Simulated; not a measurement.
Al

```
CELL_PARAMETERS angstrom
1.40623 -2.43566 0.00000
0.00000 0.00000 4.86685
-2.81246 0.00000 0.00000
ATOMIC_POSITIONS crystal
Al 0.14489 0.75000 0.80359
Al 0.85511 0.25000 0.19641
```

Space group P2₁/m; a structure from a database of computed crystals, not necessarily the ambient phase; changed on purpose from its base cell (atom 1 (Al) moved by (+0.150, +0.000) A along [1 1 0] and z); computed pressure about −3 GPa in this cell.

Computed with DFT r2SCAN, scalar-relativistic, plane waves, PAW.

Core electrons are frozen (PAW), and the valence fields are smoothed inside the atomic spheres.

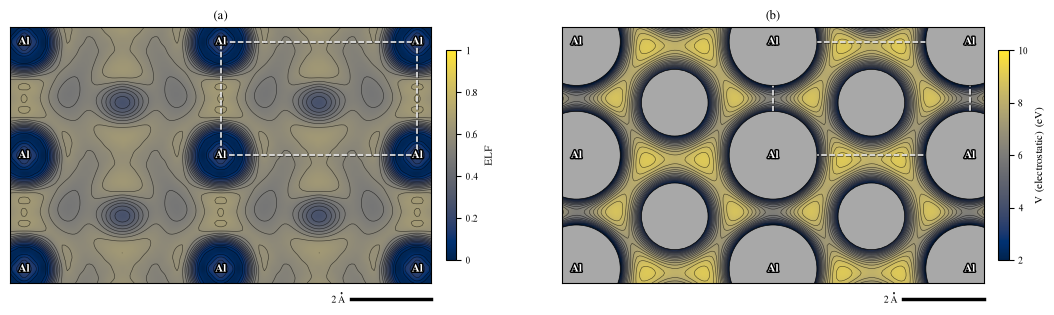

Figure 1. (a) electron localisation function; (b) electrostatic potential (local pseudopotential plus Hartree) felt by an electron on the (100) plane of the conventional cell. Grey discs cover the atomic cores in the potential map.

Question: What does the map show?

Answer:
- Atoms in the plane: Al.
- Atoms just off the plane (Al, 0.7 Å away) can leave unmarked features too.
- Al–Al (2.81 Å): the ELF peaks at about 0.65 between the atoms.
- Outside the cores the potential energy rises away from the atoms and is highest about 1.7 Å from the nearest atoms; its zero is arbitrary.

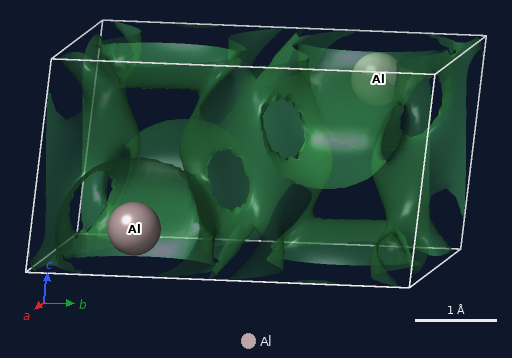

Figure 2. Isosurface of the ELF at 0.55 (green), seen slightly off an axis. Core shells and regions of very low density are left out.

Question: What do the ELF domains correspond to?

Answer: The ELF exceeds this value in one network that runs through the whole crystal, counted in one cell of 2 atoms. Regions shared between cells count once. There are no localised bonds or lone pairs at this value. Profiles from the grid: Al–Al (2.95 Å): the ELF is about 0.55 at the midpoint.

Question: Does the calculation make it a metal, or give it a gap?

Answer: It has no gap at the Fermi level in this calculation.

Cost: the r2SCAN single point behind this (2 atoms in its input) took 42 s (wall time) on one thread of Arm Neoverse V1, with a peak memory of 0.66 GiB. Launch command: `dft run input.yaml --threads 1 --pin off --max-ram 2560MiB --backend cpu --events-out ev --progress --plain --runs-dir out`. The host was shared with other jobs. The program was a development build.
